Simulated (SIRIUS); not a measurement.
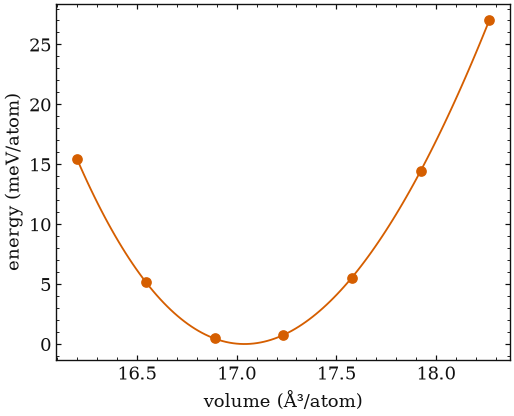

Plotted: energy against volume.

How it was computed, with SIRIUS 7.12.0: all-electron LAPW DFT, no spin polarisation; energies at scaled volumes of the given cell, shape and fractions fixed, counted from the fit's minimum, third-order Birch-Murnaghan fit. Level: PBEsol.

For which of these solids was it computed?
A. ScS, Fm-3m (No. 225)
B. PtS, P4_2/mmc (No. 131)
C. TiRh, P4/mmm (No. 123)
D. AgBr, Fm-3m (No. 225)

A, ScS: energy from 0.46 meV/atom to 27.05 meV/atom, V0 17.04 Å³/atom, B0 110 GPa. The others give: AgBr, energy from 0.06 meV/atom to 29.50 meV/atom, V0 22.82 Å³/atom, B0 53.2 GPa; TiRh, energy from 0.30 meV/atom to 76.23 meV/atom, V0 14.44 Å³/atom, B0 209 GPa; PtS, energy from −0.03 meV/atom to 51.13 meV/atom, V0 18.31 Å³/atom, B0 159 GPa.

For PtS, limits of the calculation: spin-orbit coupling left out, heavy elements; the atomic fractions, and in a volume scan the shape, are frozen while scaling, which makes layered, chain and framework solids too stiff.

For TiRh, limits of the calculation: the atomic fractions, and in a volume scan the shape, are frozen while scaling, which makes layered, chain and framework solids too stiff.

Run times: 4 timed runs behind this (PBEsol equation of state; inputs of 2 to 4 atoms) took 3.6 to 33 min of wall time each, on 1 to 2 threads of Arm Neoverse V1 or Arm Neoverse V2. The hosts were shared with other jobs, which can slow a run.
